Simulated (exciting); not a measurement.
System: hcp Ni, space group P6_3/mmc (No. 194), 2 atoms in the cell.

```cif
data_structure
_symmetry_space_group_name_H-M 'P6_3/mmc'
_symmetry_Int_Tables_number 194
_cell_length_a 2.4480
_cell_length_b 2.4480
_cell_length_c 4.0728
_cell_angle_alpha 90.000
_cell_angle_beta 90.000
_cell_angle_gamma 120.000
_cell_volume 21.14
loop_
_atom_site_label
_atom_site_type_symbol
_atom_site_symmetry_multiplicity
_atom_site_Wyckoff_symbol
_atom_site_fract_x
_atom_site_fract_y
_atom_site_fract_z
_atom_site_occupancy
Ni1 Ni 2 c 0.66667 0.33333 0.75000 1
```

Computed with exciting: LDA, all-electron LAPW+lo, shipped species files, valence relativity iora*, collinear spin, antiferromagnetic start, no spin-orbit coupling, 10×10×6 k mesh, Methfessel-Paxton smearing of 0.1 eV.

Predict the main features of the band structure and density of states. The path is Γ–M–K–Γ–A–L–H–A|L–M|K–H.

A metal: bands cross the Fermi level along this path. The density of states is about 7 per eV and cell at the Fermi level (mean within 0.1 eV) and changes fast nearby: within 0.3 eV it runs from 0.82 to 8.3 per eV and cell.

The run ends antiferromagnetic, with site moments up to 0.28 μB. The magnetic state is the one that this start led to; another may lie lower. The k mesh is thin for a metal, so its Fermi level is uncertain. This isn't the form of Ni at room conditions, which is fcc. The k mesh is thin for a density of states, so fine features aren't converged. Bands are joined in order of energy, so crossings between the computed points show as kinks or gaps.

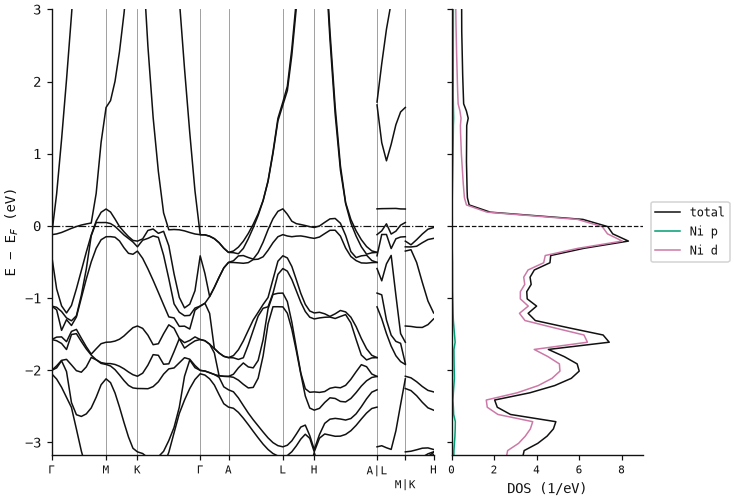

Band structure and density of states. Energies are counted from the Fermi level. The partial curves are projected inside the muffin-tin spheres; the rest of the total lies in parts that aren't drawn and between the spheres.

Run time: the LDA band structure behind this (2 atoms in its input) took 6.3 min of wall time on one thread of AMD EPYC 7R43 (Zen 3). Launch command: `OMP_NUM_THREADS=1 exciting_smp`. The host was shared, so the time is rough.
